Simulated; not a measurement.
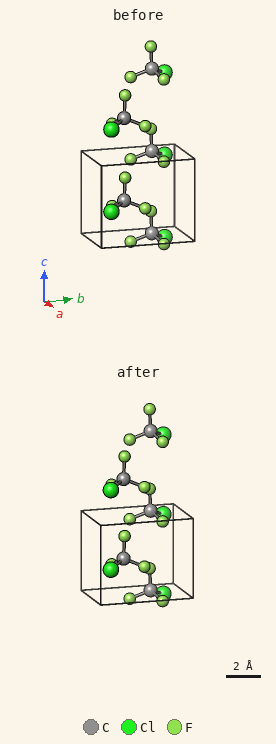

The structure of crystalline CClF₃ (set up in Cmc2_1) before (top) and after (bottom) a relaxation, at one scale.

A ball-and-stick model of the cell of the calculation, repeated 1 × 1 × 2 with one cell outlined, seen slightly off an axis.

Case: relaxed again at another level of theory.

All numbers below come from DFT r2SCAN, scalar-relativistic, plane waves, PAW.

Input file:
```yaml
crystal:
  lattice:
    - [3.730389398, -4.9163708413, 0.0]
    - [3.730389398, 4.9163708413, 0.0]
    - [0.0, 0.0, 4.902476008]
  atoms:
    - { symbol: C, position: [0.3102181685, 0.6897818315, 0.9990089455] }
    - { symbol: C, position: [0.6897818315, 0.3102181685, 0.4990089455] }
    - { symbol: Cl, position: [0.1361510228, 0.8638489772, 0.9062675789] }
    - { symbol: Cl, position: [0.8638489772, 0.1361510228, 0.4062675789] }
    - { symbol: F, position: [0.3232191171, 0.6767808829, 0.2710708216] }
    - { symbol: F, position: [0.6767808829, 0.3232191171, 0.7710708216] }
    - { symbol: F, position: [0.5181886583, 0.7735849529, 0.899076332] }
    - { symbol: F, position: [0.4818113417, 0.2264150471, 0.399076332] }
    - { symbol: F, position: [0.2264150471, 0.4818113417, 0.899076332] }
    - { symbol: F, position: [0.7735849529, 0.5181886583, 0.399076332] }
basis:
  ecutwfc: 500
kpoints:
  mp_grid: { grid: [4, 4, 4] }
hamiltonian:
  xc: r2scan
scf:
  occupations: { method: gaussian, width: 0.02 }
output:
  forces: true
  stress: true
  eigenvalues: true
relax:
  adjacent_minimum: "off"
  f_tol: 0.02
  max_steps: 50
  cell: { stress_tol: 0.03 }
```

Command:
```bash
dft run input.yaml --threads 2 --pin off --max-ram 5120MiB --backend cpu --events-out ev --progress --plain --runs-dir out
```

### What changed between the two?

The energy falls by 31.4 meV per cell of the calculation in 8 accepted moves (10 points after the start). Largest force component: 0.58 eV/Å at the start, 0.005 eV/Å at the end. Pressure: −1.90 GPa at the start and 0.01 GPa at the end. At 2 points the geometry stayed and the basis and grid were re-selected for the new cell (energy shift of 8.7 meV per cell of the calculation at most each time). The largest moves relative to the cell, 0.055 Å, are those of F5 and F6. F5 goes along [2 −2 3]. Largest moves by element: F 0.055 Å, C 0.032 Å, Cl 0.028 Å. The volume changes by −5.3 %, with a = b 6.171 → 6.118 Å (−0.9 %), c 4.902 → 4.740 Å (−3.3 %), γ 105.6° → 106.2°. Among the contacts that change: C1–F5 1.340 → 1.328 Å, C1–Cl3 1.771 → 1.762 Å. The space group stays Cmc2_1 (No. 36).

Limits of the set-up: without a dispersion correction the spacing of layers or molecules that only dispersion holds together is unreliable.

The r2SCAN cell relaxation behind this (10 atoms in its input) needed 1.7 min of wall time on 2 threads of Intel Xeon Platinum 8488C (Sapphire Rapids), with a peak memory of 0.83 GiB. The host was shared with other jobs. The program was a development build.
